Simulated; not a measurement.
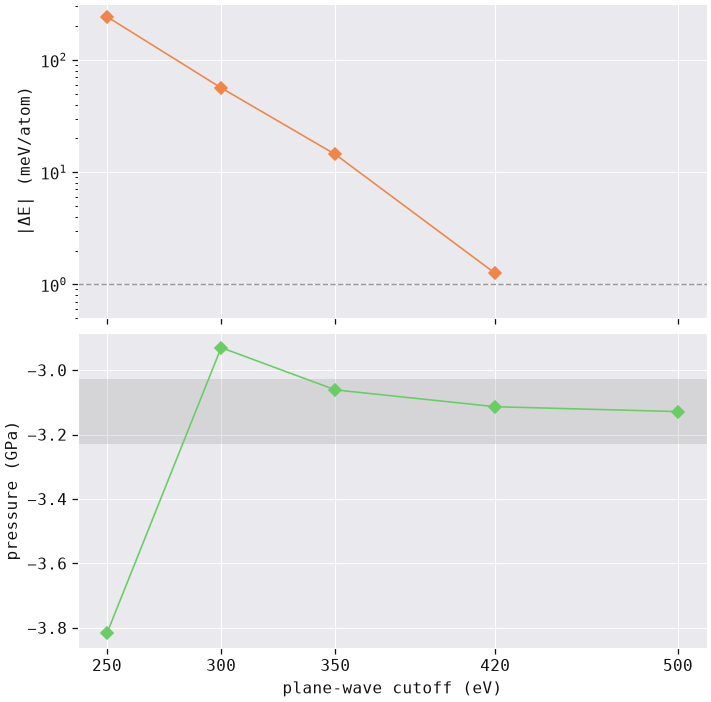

Scan of the plane-wave cutoff (density cutoff scaled with it).
- system: Ta₂C (P-3m1, 3 atoms in the cell)
- method: DFT PBEsol, scalar-relativistic, plane waves, PAW; 15×15×8 k-mesh, Gaussian smearing of 0.1 eV
ΔE is the free energy less its value at the largest setting, 500 eV.
Dashed lines or grey bands mark the tolerance: 1 meV/atom and 0.1 GPa.
The pressure holds the program's Pulay correction for the finite basis; without it, low cutoffs would be much further off.

**What is enough for the free energy to 1 meV/atom?**

The free energy at the last setting but one, 420 eV, is still more than 1 meV/atom from the largest setting's value, so the scan doesn't show it converged. It is off by 240 meV/atom at 250 eV, 14 meV/atom at 350 eV and 1.3 meV/atom at 420 eV (always above it). The smaller bases give higher energies, which fall towards the limit as the basis grows.

**And the pressure, to 0.1 GPa?**

The pressure is within 0.1 GPa of the largest setting's value from 350 eV on. It is −3.82 GPa at 250 eV, −2.93 GPa at 300 eV and −3.13 GPa at 500 eV.

Timing: 5 timed runs behind this (PBEsol single point; inputs of 3 atoms) took 1.8 to 4.2 s of wall time each (median 2.6 s), on 2 threads (processor not recorded). The program was a development build.
